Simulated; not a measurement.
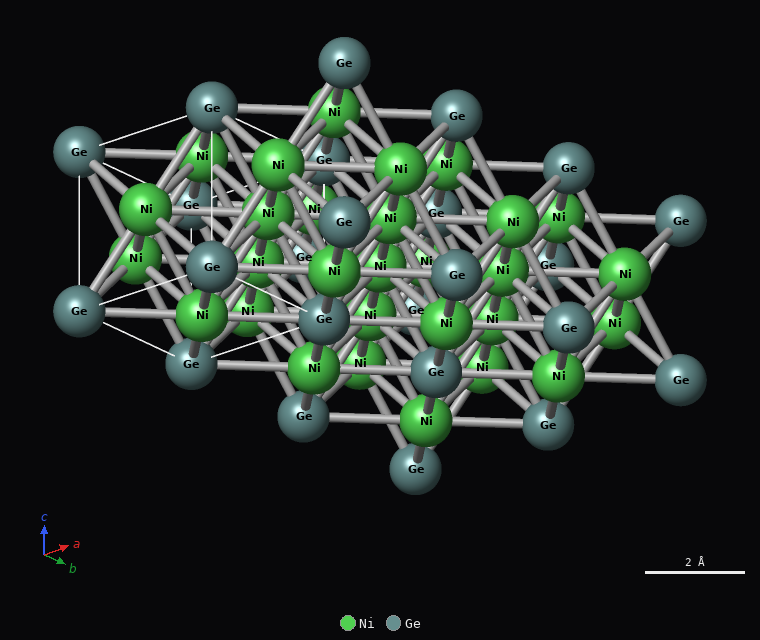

The input geometry (ball-and-stick view of the cell of the calculation, repeated 2 × 3 × 1, seen at an oblique angle). An atom can appear more than once, as a periodic image.

## Run report: Ni3Ge, single-point calculation

Ni3Ge (Pm-3m, 4 atoms in the cell), computed with DFT PBEsol, scalar-relativistic, plane waves, PAW, no spin polarisation.

The structure derives from a Materials Project entry. The run did not end well. It belongs to a series of runs on one base structure; here: input fault: an unconverged density accepted at the iteration limit.

Input file:
```yaml
crystal:
  lattice:
    - [3.5303341067, 0.0, 0.0]
    - [0.0, 3.5303341067, 0.0]
    - [0.0, 0.0, 3.5303341067]
  atoms:
    - { symbol: Ni, position: [0.5, 0.0, 0.5] }
    - { symbol: Ni, position: [0.0, 0.5, 0.5] }
    - { symbol: Ni, position: [0.5, 0.5, 0.0] }
    - { symbol: Ge, position: [0.0, 0.0, 0.0] }
basis:
  ecutwfc: 420
kpoints:
  mp_grid: { grid: [12, 12, 12] }
hamiltonian:
  xc: pbesol
scf:
  occupations: { method: gaussian, width: 0.1 }
  max_iter: 2
  convergence: { accept_max_iter: true }
  initial_density: { chi_scale: 0, normalization: atom }
output:
  forces: true
  stress: true
  eigenvalues: true
```

Hardware: 1 thread of Intel Xeon @ 2.50GHz (Skylake/Cascade Lake), 189 GiB of memory available, shared host.

Launched with:
```bash
dft run input.yaml --threads 1 --pin off --max-ram 2560MiB --backend cpu --events-out ev --progress --plain --runs-dir out
```

Output:
```
Warning: output.stress: scf.convergence.accept_max_iter lets an SCF close with its threshold on dr2 unmet. What such a close leaves in the stress no threshold then bounds, and a free energy that looks settled does not show it. To mend it, remove scf.convergence.accept_max_iter
settings of this run that can trade accuracy for cost: scf.convergence.accept_max_iter: true. Do not mix this run's numbers with those of runs without the same settings; the input reference describes each key
Engine: dft, x86_64-unknown-linux-gnu
Pseudopotentials: kind: paw
Pseudopotential: Ni, paw, valence charge 18, recommended cutoff 420 eV (normal), Ni.paw
Pseudopotential: Ge, paw, valence charge 14, recommended cutoff 420 eV (normal), Ge.paw
Functional definition: PBEsol
  exchange = pbesol_x
  correlation = pbesol_c
Crystal: 4 atoms, lattice volume = 43.999 Å³
Basis set: ecut = 420 eV, 847 PW (Γ), exchange–correlation on 48×48×48 points (8 copies of the dense FFT grid, shifted against one another)
Bands: 41, of which v1, the nominal top of the filled ones, is band 34 counted from 1 (33 counted from 0)
Symmetry: 48 space group operations
Space group: Pm-3m (ITA 221), of the structure as read, at distance tolerance 3.5e-5 Å
k-points: 84 of 1728
Non-local potential: Ni, projectors of the file, l = 0: 3, l = 1: 2, l = 2: 3, l = 3: 1
Non-local potential: Ge, projectors of the file, l = 0: 2, l = 1: 2, l = 2: 3, l = 3: 1
PAW form: soft (Blöchl's): semilocal exchange-correlation on the pseudo side does not see the compensation charge
PAW frozen core: Ni, regenerated for the run's functional, and the local potential with it (the file was generated under x = pbe(κ = 0.804, μ = 0.2195149727645171), c = pbe(β = 0.06672455060314922))
PAW frozen core: Ge, regenerated for the run's functional, and the local potential with it (the file was generated under x = pbe(κ = 0.804, μ = 0.2195149727645171), c = pbe(β = 0.06672455060314922))
PAW one-centre angular grid: Ni, 590 points (default); XC on 64 Gauss nodes
PAW one-centre angular grid: Ge, 590 points (default); XC on 64 Gauss nodes
Initial density: superposition of atomic densities (neutral atoms: chi_scale 0, normalization atom)
Initial wavefunctions: pseudopotential atomic-orbital guess
Functional: x = pbesol(κ = 0.804, μ = 0.12345679012345678), c = pbesol(β = 0.046)
SCF iter   1: F=—  HF=-21670.512916 eV  |F-HF|=—  |Δ(HF+E_count)|=         —  Δρ=9.03e-2  dr2=3.70e0  ethr=3.10e-3  ⟨swp⟩=5.4  Hψ=29931  notcnv=0
preconditioner: auto → Kerker (q_TF=auto, 2.934 Å⁻¹)  [metal: Δε(μ)=0.024 eV  Ē_g=12.940 eV  σ=0.100 eV  W_gap=0.13  n_scr=18 (ndim 8)  ℏωp=37.1 eV  f_vac=0.000  D(μ)=1.40/eV (n_scr^D=6)]
SCF iter   2: F=-21669.085911 eV  HF=-21670.126624 eV  |F-HF|=1.04e0  |Δ(HF+E_count)|=   3.86e-1  Δρ=4.61e-2  dr2=1.30e0  ethr=3.10e-3  ⟨swp⟩=5.0  Hψ=22418  notcnv=0
stopped at the declared iteration budget: scf.max_iter = 2 spent with dr2 = 1.3e0 eV against the standard gate 1.0e-7 eV (scf.convergence.accept_max_iter; the run is reported unconverged — every observable carries the unconverged density's error)
SCF 1 stopped at its iteration budget after 2 iterations (unconverged): F = -21669.085911 eV  dr2 = 1.30e0
  greatest PAW one-centre occupation: 1.001 electrons in one spin orbital (limit 2), on the Ni atom at site 2 (counted from 0), in its partial waves of l = 1
SCF stopped at the declared iteration budget after 2 iterations (unconverged)
Free energy (F): -21669.085911 eV
Harris-Foulkes:  -21670.126624 eV  (|F-HF|=1.04e0)
Internal energy: -21669.077974 eV  (E = F + TS)
E sigma→0 (E₀):  -21669.081942 eV
Entropy (-TS):   -0.007937 eV (-1.984 meV/atom)
Fermi energy:    18.229813 eV
--- Per-component energies (eV) ---
  E_band       = -839.007315
  E_kinetic    = 969.447647
  E_local      = -12253.967359  (includes V_loc(G=0)·N_el)
  E_nonlocal   = 2361.872357
  E_hartree    = 5229.833245
  E_xc         = -328.562363
  E_vxc        = -393.217563  (∫ρ·V_xc dr)
  E_paw        = -6784.917500  (= ΣΔE_a)
  E_vpaw       = -1895.740305  (= ΣTr[D̂ρ^β])
  E_aug_tail   = 0.001530  (compensation charges beyond the density's cutoff)
  E_ewald      = -10864.295333
  E_core_change = 1.509803  (= ΣΔE_core)
  E_smearing   = -0.007937  (= −TS)
  E_closure    = 0.000000  (closes the sum)
  Σ components = -21669.085911   (vs F -21669.085911, Δ=0.00e0)
--- Forces (eV/Å), atoms counted from 1 ---
  atom   1  Ni     0.00000000     0.00000000    -0.00000000
  atom   2  Ni     0.00000000     0.00000000     0.00000000
  atom   3  Ni     0.00000000     0.00000000     0.00000000
  atom   4  Ge    -0.00000000     0.00000000     0.00000000
  max |Σ_I F_I| component: 2.05e-21 eV/Å
--- Stress (GPa, compression-positive) ---
        3.620348       0.000000       0.000000
        0.000000       3.620348       0.000000
       -0.000000       0.000000       3.620348
  P = ⅓ Tr σ = 3.6203 GPa (36.203 kbar)
--- Band table (eV; the first three rows and the last of 84) ---
  k-point 0: bands = ["-84.6268", "-84.5932", "-84.5932", "-45.2187", "-45.2187", "-45.2187", "-45.1557", "-45.1557", "-45.1556", "-45.0445", "-45.0445", "-45.0445", "-4.5281", "-4.5281", "-4.5167", "-4.5167", "-4.5167", "6.2232", "13.2531", "14.5340", "14.5340", "14.8262", "14.8262", "14.8262", "16.8100", "16.8100", "16.8100", "17.5965", "17.5965", "17.8114", "17.8115", "17.8115", "17.9618", "18.2381", "18.2381", "18.2381", "22.6214", "25.3563", "25.3563", "29.1087", "29.1087"]
  k-point 1: bands = ["-84.6262", "-84.5937", "-84.5932", "-45.2174", "-45.2174", "-45.2167", "-45.1560", "-45.1560", "-45.1557", "-45.0468", "-45.0455", "-45.0455", "-4.5277", "-4.5261", "-4.5167", "-4.5167", "-4.5166", "6.3047", "13.2706", "14.4231", "14.5874", "14.8255", "14.8255", "14.8445", "16.6632", "16.6632", "16.7884", "17.3854", "17.5965", "17.6784", "17.7040", "17.7040", "17.9286", "18.2382", "18.5659", "18.5660", "22.8714", "25.3578", "25.6855", "28.8399", "28.9329"]
  k-point 2: bands = ["-84.6248", "-84.5951", "-84.5932", "-45.2135", "-45.2135", "-45.2110", "-45.1572", "-45.1572", "-45.1560", "-45.0532", "-45.0482", "-45.0482", "-4.5267", "-4.5204", "-4.5167", "-4.5167", "-4.5163", "6.5457", "13.2367", "14.1199", "14.7416", "14.8183", "14.8183", "14.8967", "16.3977", "16.3977", "16.7273", "16.8709", "17.5402", "17.5420", "17.5420", "17.5929", "17.8329", "18.2384", "19.2260", "19.2260", "23.2209", "25.3629", "26.6629", "28.2467", "28.2467"]
  k-point 83: bands = ["-84.6042", "-84.6042", "-84.6042", "-45.2315", "-45.2315", "-45.2315", "-45.2120", "-45.1048", "-45.1048", "-45.1048", "-45.0240", "-45.0240", "-4.5322", "-4.5322", "-4.5322", "-4.4827", "-4.4827", "9.9295", "14.1252", "14.1252", "14.1252", "14.9774", "14.9774", "14.9774", "16.0549", "16.0549", "16.0549", "16.8642", "16.8642", "16.8642", "17.1103", "17.1103", "17.5468", "18.0207", "18.0207", "18.0207", "19.2579", "22.5355", "22.5355", "22.5355", "36.2548"]
settings of this run that can trade accuracy for cost: scf.convergence.accept_max_iter: true. Do not mix this run's numbers with those of runs without the same settings; the input reference describes each key
```

What the run reported:

```json
{"quantity": "outcome", "value": "not converged"}
{"quantity": "space group (tolerance 0.01 Å)", "value": "Pm-3m (221)"}
{"quantity": "electrons treated", "value": "68"}
{"quantity": "free energy", "value": "−21669.0859 eV"}
{"quantity": "Fermi energy", "value": "18.230 eV"}
{"quantity": "pressure", "value": "3.62 GPa"}
{"quantity": "largest force (length of the vector)", "value": "under 0.001 eV/Å"}
{"quantity": "wall time", "value": "21 s"}
{"quantity": "peak memory", "value": "0.43 GiB"}
```

Diagnosis:

The run did not converge. Its last values aren't those of a finished run.
